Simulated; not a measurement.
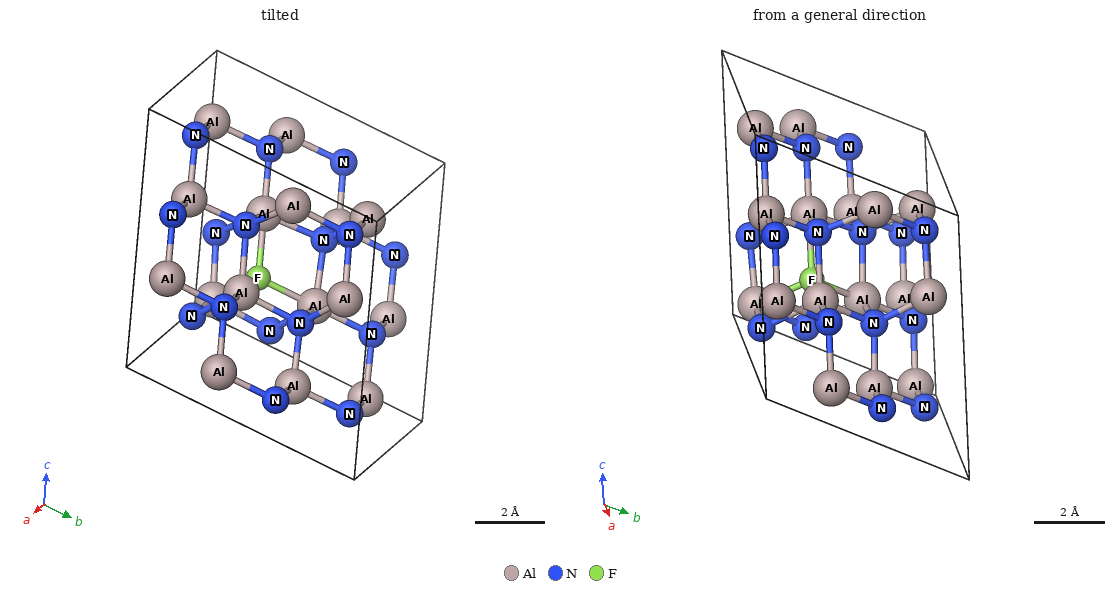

Structure drawing (ball-and-stick), viewed slightly off an axis and from a general direction. Atoms at the boundary of the supercell (the box) are drawn once for each face, edge or corner they touch. The host is AlN, in a cell of 32 sites, and the cell is neutral.

How does this supercell depart from the perfect host?

An interstitial fluorine atom. It is bonded to four Al in a tetrahedral arrangement at about 1.9 Å.

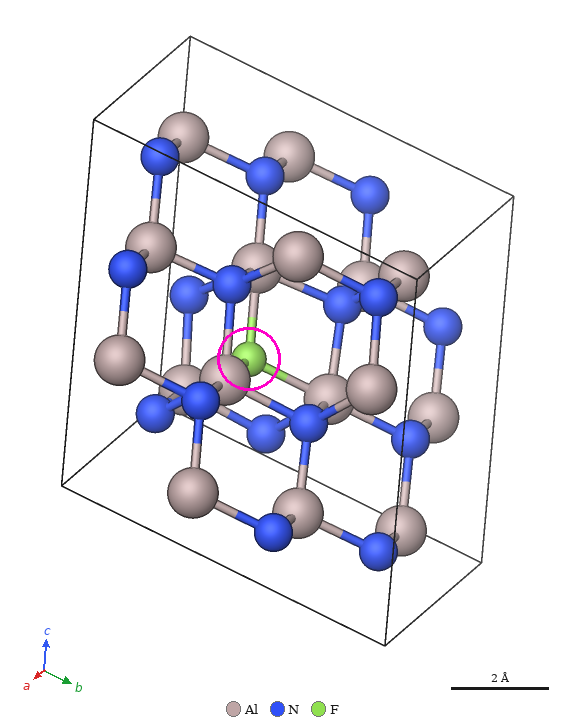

The same cell with a ring at the defect's site.

The atoms were relaxed in the host's cell with DFT PBE, scalar-relativistic, plane waves, PAW.

The PBE relaxation behind this (33 atoms in its input) took 94 s (wall time) on 4 threads of virtual AMD Turin (Zen 5), with a peak memory of 1.4 GiB. The machine was shared with other jobs. The program was a development build.
